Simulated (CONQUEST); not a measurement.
# TiB (Pnma) in CONQUEST: reference runs

Aim: a first look at TiB with PBEsol, on the cell as given and on a disturbed one.

Program: CONQUEST 1.3. These are calculated values, not measurements. Logs are shortened: lines on timing, memory, paths and dates and some standing lists are left out, and cuts for length are marked.

## Step 1: Starting point

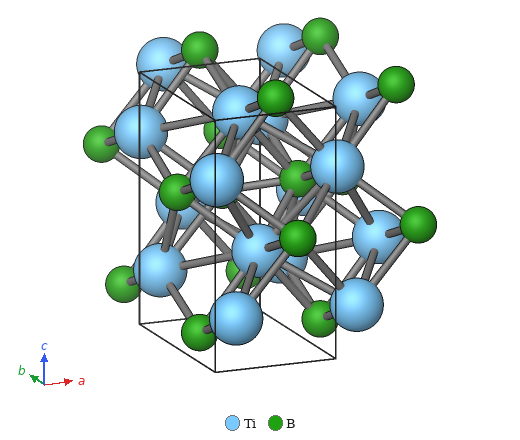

The structure, seen slightly off an axis (titanium blue, boron green).

## Step 2: Single point, PBEsol

The input, Conquest_input:

```
IO.Title TiB
IO.Coordinates coords.dat
IO.FractionalAtomicCoords T
IO.Iprint 2
IO.Iprint_init 1
General.NumberOfSpecies 2
General.PseudopotentialType hamann
AtomMove.TypeOfRun static
AtomMove.FullStress T
Grid.GridCutoff 150
DM.SolutionMethod diagon
Diag.MPMesh T
Diag.GammaCentred T
Diag.MPMeshX 9
Diag.MPMeshY 6
Diag.MPMeshZ 5
Diag.kT 0.00183747
minE.SCTolerance 1e-6
SC.MaxIters 100
IO.AtomChargeOutput T
IO.DumpChargeDensity T
IO.DumpESPot T
%block ChemicalSpeciesLabel
1 47.880 Ti
2 10.810 B
%endblock
```

The input, coords.dat:

```
    5.7825619414     0.0000000000     0.0000000000
    0.0000000000     8.6171511283     0.0000000000
    0.0000000000     0.0000000000    11.5651238827
8
  0.2500000000   0.3770000000   0.6770000000 1 T T T
  0.7500000000   0.6230000000   0.3230000000 1 T T T
  0.7500000000   0.8770000000   0.8230000000 1 T T T
  0.2500000000   0.1230000000   0.1770000000 1 T T T
  0.2500000000   0.8970000000   0.5290000000 2 T T T
  0.7500000000   0.1030000000   0.4710000000 2 T T T
  0.7500000000   0.3970000000   0.9710000000 2 T T T
  0.2500000000   0.6030000000   0.0290000000 2 T T T
```

Potentials or basis: PseudoDojo NC PBEsol, DZP, grid cutoff 150 Ha.

Run with:

```sh
OMP_NUM_THREADS=1 Conquest
```

The log of the run:

```text
Simulation cell dimensions:     5.7826 a0 x     8.6172 a0 x    11.5651 a0

      Atomic coordinates (a0)
         Atom         X         Y         Z  Species
            1    1.4456    3.2487    7.8296        1
            2    4.3369    5.3685    3.7355        1
            3    4.3369    7.5572    9.5181        1
            4    1.4456    1.0599    2.0470        1
            5    1.4456    7.7296    6.1180        2
            6    4.3369    0.8876    5.4472        2
            7    4.3369    3.4210   11.2297        2
            8    1.4456    5.1961    0.3354        2

         Monkhorst-Pack mesh:   9 x   6 x   5 gamma-centred
        This calculation includes non-local pseudopotentials,
         with a maximum core radius of      8.22691935

    Job title: TiB
    Job to be run: static calculation

[... 5 lines left out ...]
      Using Fermi-Dirac smearing

    Integration grid size:     32 x   48 x   64

    Integration grid spacing:  0.181 a0 x 0.180 a0 x 0.181 a0

    Number of species:  2
    --------------------------------------------------------
    |   #  mass (au)  Charge (e)  SF Rad (a0)  NSF  Label  |
    --------------------------------------------------------
    |   1     47.880      12.000        8.493   19  Ti     |
    |   2     10.810       3.000        7.047   13  B      |
    --------------------------------------------------------
          SCF tolerance:                 0.00000100
          SCF iterations:               100

    LibXC version:  6. 2. 2
    Using the GGA functional Perdew, Burke & Ernzerhof SOL
    Using the GGA functional Perdew, Burke & Ernzerhof SOL

           radial cut-off to be used is taken to be max PAO cut-off radius for this species:    8.226919

           greatest ang. mom. for making density from PAOs:  2

           radial cut-off to be used is taken to be max PAO cut-off radius for this species:    6.814252

           greatest ang. mom. for making density from PAOs:  2
    Minimum blocs/proc is     1536. Maximum blocs/proc is     1536
    set_atom_dens: In set_atomic_density, electrons :      60.000000000000
 matrix_size & matrix_size_padH =          128         128

    Screened ion int: energy:    -187.960086780208 Ha

    new_SC_potl: Starting.  Tolerance:  0.10000E-05

    PulayMixSC: Starting Pulay mixing, A_up =  0.500 A_dn =  0.500
    PulayMixSC: Spin non-polarised calculation.
          Harris-Foulkes Energy            :      -249.323481788420906 Ha
          GroundState Energy (E-(1/2)TS)   :      -249.323958502157723 Ha
          Free Energy (E-TS)               :      -249.324435215894539 Ha
          DFT Total Energy                 :      -248.766687531747891 Ha
          Total number of electrons        :        60.000000000001066
    PulayMixSC: Pulay iteration     1 residual:              0.45441E-02
          Harris-Foulkes Energy            :      -249.272038629501822 Ha
          GroundState Energy (E-(1/2)TS)   :      -249.272749248493909 Ha
          Free Energy (E-TS)               :      -249.273459867486025 Ha
          DFT Total Energy                 :      -248.811548139872684 Ha
          Total number of electrons        :        60.000019717273574
    PulayMixSC: Pulay iteration     2 residual:              0.41639E-02
          Harris-Foulkes Energy            :      -249.163700617280369 Ha
          GroundState Energy (E-(1/2)TS)   :      -249.164312568463146 Ha
          Free Energy (E-TS)               :      -249.164924519645950 Ha
          DFT Total Energy                 :      -249.160947095971636 Ha
          Total number of electrons        :        60.000026909077633
    PulayMixSC: Pulay iteration     3 residual:              0.45606E-03
          Harris-Foulkes Energy            :      -249.162959025307856 Ha
          GroundState Energy (E-(1/2)TS)   :      -249.163588878222242 Ha
          Free Energy (E-TS)               :      -249.164218731136600 Ha
          DFT Total Energy                 :      -249.162255999692235 Ha
          Total number of electrons        :        60.000038954676945
    PulayMixSC: Pulay iteration     4 residual:              0.21042E-03
          Harris-Foulkes Energy            :      -249.162783366550883 Ha
          GroundState Energy (E-(1/2)TS)   :      -249.163409219255470 Ha
          Free Energy (E-TS)               :      -249.164035071960029 Ha
          DFT Total Energy                 :      -249.162760381803594 Ha
          Total number of electrons        :        60.000042445084944
    PulayMixSC: Pulay iteration     5 residual:              0.33296E-04
          Harris-Foulkes Energy            :      -249.162779548651287 Ha
          GroundState Energy (E-(1/2)TS)   :      -249.163404453744164 Ha
          Free Energy (E-TS)               :      -249.164029358837013 Ha
          DFT Total Energy                 :      -249.162778954767703 Ha
          Total number of electrons        :        60.000041725250490
    PulayMixSC: Pulay iteration     6 residual:              0.59282E-05
          Harris-Foulkes Energy            :      -249.162780380658717 Ha
          GroundState Energy (E-(1/2)TS)   :      -249.163405086656894 Ha
          Free Energy (E-TS)               :      -249.164029792655043 Ha
          DFT Total Energy                 :      -249.162780380268885 Ha
          Total number of electrons        :        60.000042356500209
    PulayMixSC: Pulay iteration     7 residual:              0.73746E-06
    PulayMixSC: Reached SCF tolerance of  0.73746E-06 after      7 iterations
      | Number of electrons      =        60.000042
      |* band energy as 2Tr[K.H] =       -68.800965149801698 Ha
      |  screened ion-ion energy =      -187.960086780208030 Ha
      |  Ha correction           =         2.440545428477954 Ha
      |  XC correction           =         5.157731627398660 Ha
      | GS Energy as E-(1/2)TS   =      -249.163405086656894 Ha
      | Free Energy as E-TS      =      -249.164029792655043 Ha
      |* Harris-Foulkes energy   =      -249.162780380658717 Ha
      |* DFT total energy        =      -249.162780380268885 Ha
      |  estimated accuracy      =        -0.000000000389832 Ha

    force: Forces on atoms (Ha/a0)
    force:  Atom   X              Y              Z
    force:     1  -0.0000000000   0.0000437272   0.0015835810
    force:     2  -0.0000000000  -0.0000437272  -0.0015835807
    force:     3  -0.0000000000   0.0000437272  -0.0015835810
    force:     4  -0.0000000000  -0.0000437272   0.0015835807
    force:     5  -0.0000000000   0.0045754079   0.0013632045
    force:     6  -0.0000000000  -0.0045754079  -0.0013632044
    force:     7  -0.0000000000   0.0045754079  -0.0013632045
    force:     8   0.0000000000  -0.0045754079   0.0013632044

    force: Maximum force :        0.00457541(Ha/a0) on atom         8 in y direction
    force: Force Residual:        0.00355685 Ha/a0
    force: Total stress:          4.45658163     0.00000000     0.00000000 GPa
                             0.00000000     3.76529689    -0.00000000
                             0.00000000    -0.00000000     4.47683867
    force: Average pressure:     -4.23290573 GPa

    force: Finished force
    get_E_and_F: Change in energy during last step of electronic optimisation: -0.83201E-06

    BIBLIOGRAPHY: Please consider citing the following references in the conquest.bib file

    CONQUEST:         Bowler2002pt, Miyazaki2004, Nakata2020
    Basis:            Bowler2019
    DM:               Bowler:2006xr
    Pseudopotentials: Hamann2013, Bowler2019
    XC references from LibXC:
```

Wall time 6.1 min (1 thread of AMD EPYC 7R43 (Zen 3), shared host); peak memory 1.8 GiB.

Results:

| Property | Result |
| --- | --- |
| Free energy | -6780.0987 eV |
| Pressure | -4.2 GPa |
| Largest force | 0.245 eV/Å |
| Band gap on the k mesh | none (metal or under the smearing width) |
| Mulliken charges | Ti +0.65; B -0.65 e |

Forces in eV/Å, atoms in the order of the input:
```
Ti   0.000  0.002  0.081
Ti   0.000 -0.002 -0.081
Ti   0.000  0.002 -0.081
Ti   0.000 -0.002  0.081
B    0.000  0.235  0.070
B    0.000 -0.235 -0.070
B    0.000  0.235 -0.070
B    0.000 -0.235  0.070
```

Stress tensor (GPa, compression positive):
```
-4.46  0.00  0.00
 0.00 -3.77  0.00
 0.00  0.00 -4.48
```

Levels at points of the mesh, in eV from the Fermi level:
```
           k point  band 28  band 29  band 30  band 31  band 32  band 33
(0.00, 0.00, 0.00)    -0.71     0.64     0.79     0.93     1.25     1.49
```

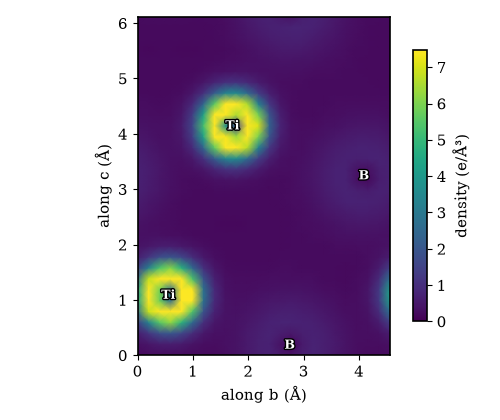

Electron density as the program wrote it (valence pseudo-density) in the bc plane at x = 0.250 (fractional), which holds Ti and B.

Caveat: Mulliken charges move with the basis; the basis of atomic orbitals isn't converged, which shifts pressures, moduli and gaps.

## Step 3: Single point, PBEsol (atoms moved at random, drawn with an rms of 0.05 Å)

Changes to Conquest_input since step 2:

```diff
@@ -20,4 +20,2 @@
 IO.AtomChargeOutput T
-IO.DumpChargeDensity T
-IO.DumpESPot T
 %block ChemicalSpeciesLabel
```

The input, coords.dat:

```
    5.7825619414     0.0000000000     0.0000000000
    0.0000000000     8.6171511283     0.0000000000
    0.0000000000     0.0000000000    11.5651238827
8
  0.2635190000   0.3770280000   0.6811240000 1 T T T
  0.7510630000   0.6170450000   0.3262720000 1 T T T
  0.7557000000   0.8795260000   0.8193750000 1 T T T
  0.2437570000   0.1296620000   0.1714830000 1 T T T
  0.2372680000   0.8998730000   0.5282620000 2 T T T
  0.7573980000   0.0979250000   0.4758390000 2 T T T
  0.7555140000   0.4007100000   0.9634040000 2 T T T
  0.2456740000   0.5974350000   0.0315590000 2 T T T
```

Potentials or basis: PseudoDojo NC PBEsol, DZP, grid cutoff 150 Ha.

Run with:

```sh
OMP_NUM_THREADS=1 Conquest
```

Wall time 12 min (1 thread of AMD EPYC 7R43 (Zen 3), shared host); peak memory 1.8 GiB.

It converged, with:

- Free energy: -6780.0007 eV
- Pressure: -3.5 GPa
- Largest force: 0.949 eV/Å
- Band gap on the k mesh: none (metal or under the smearing width)
- Mulliken charges: Ti +0.64, +0.62, +0.63; B -0.61, -0.67, -0.63 e

Forces on the atoms (eV/Å):
```
Ti  -0.467 -0.012 -0.414
Ti  -0.094  0.326 -0.353
Ti  -0.261 -0.220  0.349
Ti   0.351 -0.639  0.608
B    0.943 -0.031  0.074
B   -0.605  0.148 -0.605
B   -0.235  0.090  0.485
B    0.357  0.327 -0.145
```

Stress tensor (GPa, compression positive):
```
-3.99 -0.59  0.38
-0.59 -2.34 -0.44
 0.38 -0.44 -4.25
```

Levels at points of the mesh, in eV from the Fermi level:
| k point | band 27 | band 28 | band 29 | band 30 | band 31 | band 32 | band 33 | band 34 |
| --- | --- | --- | --- | --- | --- | --- | --- | --- |
| (0.00, 0.00, 0.00) | -0.99 | -0.62 | 0.62 | 0.78 | 0.95 | 1.19 | 1.43 | 1.65 |

Caveat: Mulliken charges move with the basis; the basis of atomic orbitals isn't converged, which shifts pressures, moduli and gaps.
